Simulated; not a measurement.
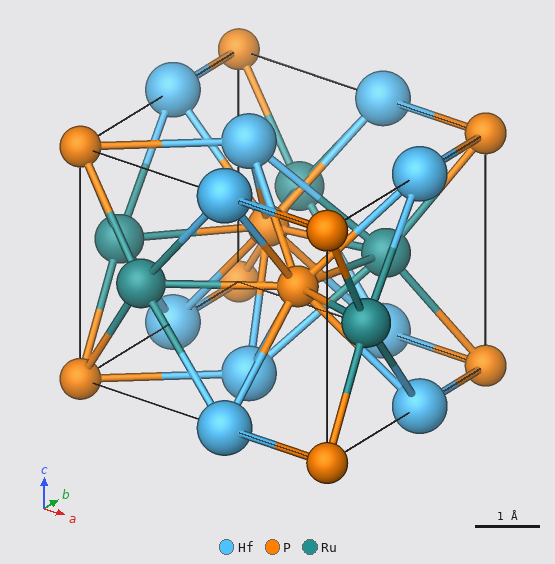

We look at a ball-and-stick model of the crystal slightly off an axis. Atoms at the boundary of the conventional unit cell (the box) are drawn once for each face, edge or corner they touch.

HfPRu, space group P-62m (No. 189), a = 6.436 Å, b = 6.436 Å, c = 3.789 Å, α = 90.00°, β = 90.00°, γ = 120.00°. Its origin is a structure listed in the Materials Project. Earlier steps of the study may have refined or changed the cell and positions. The program was used for an electronic-structure calculation on it.

This one geometry was computed with an electronic-structure code (DFT, plane waves, PAW) at four levels of theory: PBE, r2SCAN, PBEsol and PBE with spin-orbit coupling.

Which level gives the highest pressure at this volume, and what does that say about its equilibrium volume?

Highest: PBE (0.0 GPa) and PBE with spin-orbit coupling (-0.2 GPa), which points to the largest equilibrium volume. Lowest, with the smallest volume: PBEsol (-6.9 GPa). Levels within 0.5 GPa of each other can't be told apart.

How does the band gap change with the level of theory?

All levels give a metal.

Collect the results in a table.

| level | cutoff (eV) | k-mesh of the run's cell | gap (eV) | pressure (GPa) |
| --- | --- | --- | --- | --- |
| PBE | 420 | 6×6×10 | metal | 0.0 |
| r2SCAN | 500 | 6×6×10 | metal | -3.3 |
| PBEsol | 420 | 6×6×10 | metal | -6.9 |
| PBE with spin-orbit coupling | 420 | 6×6×10 | metal | -0.2 |

Gaps are taken on the k-mesh, the band path or extra points of each run.

Wall-clock times with 9 atoms in the input: PBE single point, 3.5 min; PBEsol single point, 3.5 min; r2SCAN single point, 5.7 min; PBE single point with spin-orbit coupling, 12 min. They ran on 2 threads of Arm Neoverse V1. Launch command: `dft run input.yaml --threads 2 --pin off --max-ram 5120MiB --backend cpu --events-out ev --progress --plain --runs-dir out`. Each time covers all that its run computed. The hosts were shared, and the program was a development build.
